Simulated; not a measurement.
Si₅₃Ag₂ (cell with a defect)

Input file:

```
crystal:
  lattice:
    - [8.2045149731, 0.0, -8.2045149731]
    - [0.0, 8.2045149731, -8.2045149731]
    - [8.2045149731, 8.2045149731, 0.0]
  atoms:
    - { symbol: Ag, position: [0.4447964153, 0.4084983839, 0.7468122854] }
    - { symbol: Si, position: [0.4166666667, 0.4166666667, 0.0833333333] }
    - { symbol: Si, position: [0.4166666667, 0.4166666667, 0.4166666667] }
    - { symbol: Si, position: [0.4166666667, 0.0833333333, 0.75] }
    - { symbol: Si, position: [0.4166666667, 0.0833333333, 0.0833333333] }
    - { symbol: Si, position: [0.4166666667, 0.0833333333, 0.4166666667] }
    - { symbol: Si, position: [0.4166666667, 0.75, 0.75] }
    - { symbol: Si, position: [0.4166666667, 0.75, 0.0833333333] }
    - { symbol: Si, position: [0.4166666667, 0.75, 0.4166666667] }
    - { symbol: Si, position: [0.0833333333, 0.4166666667, 0.75] }
    - { symbol: Si, position: [0.0833333333, 0.4166666667, 0.0833333333] }
    - { symbol: Si, position: [0.0833333333, 0.4166666667, 0.4166666667] }
    - { symbol: Si, position: [0.0833333333, 0.0833333333, 0.75] }
    - { symbol: Si, position: [0.0833333333, 0.0833333333, 0.0833333333] }
    - { symbol: Si, position: [0.0833333333, 0.0833333333, 0.4166666667] }
    - { symbol: Si, position: [0.0833333333, 0.75, 0.75] }
    - { symbol: Si, position: [0.0833333333, 0.75, 0.0833333333] }
    - { symbol: Si, position: [0.0833333333, 0.75, 0.4166666667] }
    - { symbol: Si, position: [0.75, 0.4166666667, 0.75] }
    - { symbol: Si, position: [0.75, 0.4166666667, 0.0833333333] }
    - { symbol: Si, position: [0.75, 0.4166666667, 0.4166666667] }
    - { symbol: Si, position: [0.75, 0.0833333333, 0.75] }
    - { symbol: Si, position: [0.75, 0.0833333333, 0.0833333333] }
    - { symbol: Si, position: [0.75, 0.0833333333, 0.4166666667] }
    - { symbol: Si, position: [0.75, 0.75, 0.75] }
    - { symbol: Si, position: [0.75, 0.75, 0.0833333333] }
    - { symbol: Si, position: [0.75, 0.75, 0.4166666667] }
    - { symbol: Si, position: [0.5, 0.5, 0.5] }
    - { symbol: Si, position: [0.5, 0.5, 0.8333333333] }
    - { symbol: Si, position: [0.5, 0.5, 0.1666666667] }
    - { symbol: Si, position: [0.5, 0.1666666667, 0.5] }
    - { symbol: Si, position: [0.5, 0.1666666667, 0.8333333333] }
    - { symbol: Si, position: [0.5, 0.1666666667, 0.1666666667] }
    - { symbol: Si, position: [0.5, 0.8333333333, 0.5] }
    - { symbol: Si, position: [0.5, 0.8333333333, 0.8333333333] }
    - { symbol: Si, position: [0.5, 0.8333333333, 0.1666666667] }
    - { symbol: Si, position: [0.1666666667, 0.5, 0.5] }
    - { symbol: Si, position: [0.1166666667, 0.5166666667, 0.85] }
    - { symbol: Si, position: [0.1666666667, 0.5, 0.1666666667] }
    - { symbol: Si, position: [0.1666666667, 0.1666666667, 0.5] }
    - { symbol: Si, position: [0.1666666667, 0.1666666667, 0.8333333333] }
    - { symbol: Si, position: [0.1666666667, 0.1666666667, 0.1666666667] }
    - { symbol: Si, position: [0.1666666667, 0.8333333333, 0.5] }
    - { symbol: Si, position: [0.1666666667, 0.8333333333, 0.8333333333] }
    - { symbol: Si, position: [0.1666666667, 0.8333333333, 0.1666666667] }
    - { symbol: Si, position: [0.8333333333, 0.5, 0.5] }
    - { symbol: Si, position: [0.8333333333, 0.5, 0.8333333333] }
    - { symbol: Si, position: [0.8333333333, 0.5, 0.1666666667] }
    - { symbol: Si, position: [0.8333333333, 0.1666666667, 0.5] }
    - { symbol: Si, position: [0.8333333333, 0.1666666667, 0.8333333333] }
    - { symbol: Si, position: [0.8333333333, 0.1666666667, 0.1666666667] }
    - { symbol: Si, position: [0.8333333333, 0.8333333333, 0.5] }
    - { symbol: Si, position: [0.8333333333, 0.8333333333, 0.8333333333] }
    - { symbol: Si, position: [0.8333333333, 0.8333333333, 0.1666666667] }
    - { symbol: Ag, position: [0.2616666667, 0.4683333333, 0.8016666667] }
  host:
    lattice:
      - [0.0, 2.7348383244, 2.7348383244]
      - [2.7348383244, 0.0, 2.7348383244]
      - [2.7348383244, 2.7348383244, 0.0]
    atoms:
      - { symbol: Si, position: [0.75, 0.75, 0.75] }
      - { symbol: Si, position: [0.5, 0.5, 0.5] }
basis:
  ecutwfc: 420
  xc_grid: 2
kpoints:
  mp_grid: { grid: [2, 2, 2], shift: [0.0, 0.0, 0.0] }
hamiltonian:
  xc: pbe
scf:
  occupations: { method: gaussian, width: 0.01 }
output:
  forces: true
  stress: false
  eigenvalues: true
  charged_corrections:
    defect_position: [0.41666667, 0.41666667, 0.75]
    epsilon: [[12.9813, 0.0, 0.0], [0.0, 12.9813, 0.0], [0.0, 0.0, 12.9813]]
  write_density: true
  write_potential: true
  elf: true
  volumetric_format: npy
relax:
  adjacent_minimum: "off"
  f_tol: 0.025
  max_steps: 60
```

Launched as:

```sh
dft run input.yaml --threads 8 --pin off --max-ram 22528MiB --backend cpu --events-out ev --progress --plain --runs-dir out
```

The fields are those of the relaxed geometry.

Theory: DFT PBE, scalar-relativistic, plane waves, PAW.

Predict the valence pseudo-density and electron localisation function between the atoms.

Si–Si (2.32 Å): ρ at the midpoint is about 0.59 e/Å³; the ELF peaks at about 0.95 between the atoms.
Si–Ag (2.43 Å): ρ at the midpoint is about 0.49 e/Å³; the ELF peaks at about 0.75 in the valence shell of Si, 0.9 Å from its nucleus, and is about 0.40 at the midpoint.
Si–Si (2.36 Å): the density is about 0.57 e/Å³ at the midpoint; the ELF peaks at about 0.95 between the atoms.

Does the calculation give a band gap?

It has no gap at the Fermi level in this calculation.

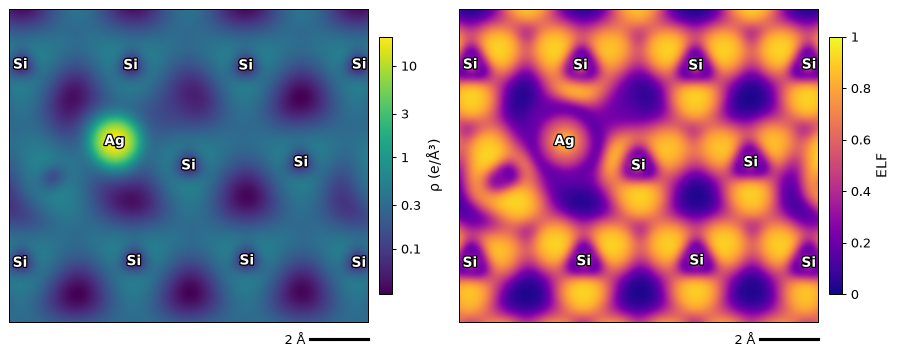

Computed valence pseudo-density and electron localisation function on the (111) plane of the calculation cell, in this order. Atoms just off the plane (Si, 0.3 Å away) can leave unmarked features too.

The density is the valence pseudo-density of a PAW calculation; it isn't the true density close to the nuclei.

Cost: a run of the PBE relaxation behind this (55 atoms in its input) took 5.1 min on 8 threads of Arm Neoverse V1, with a peak memory of 8 GiB. The machine was shared, and the program was a development build.
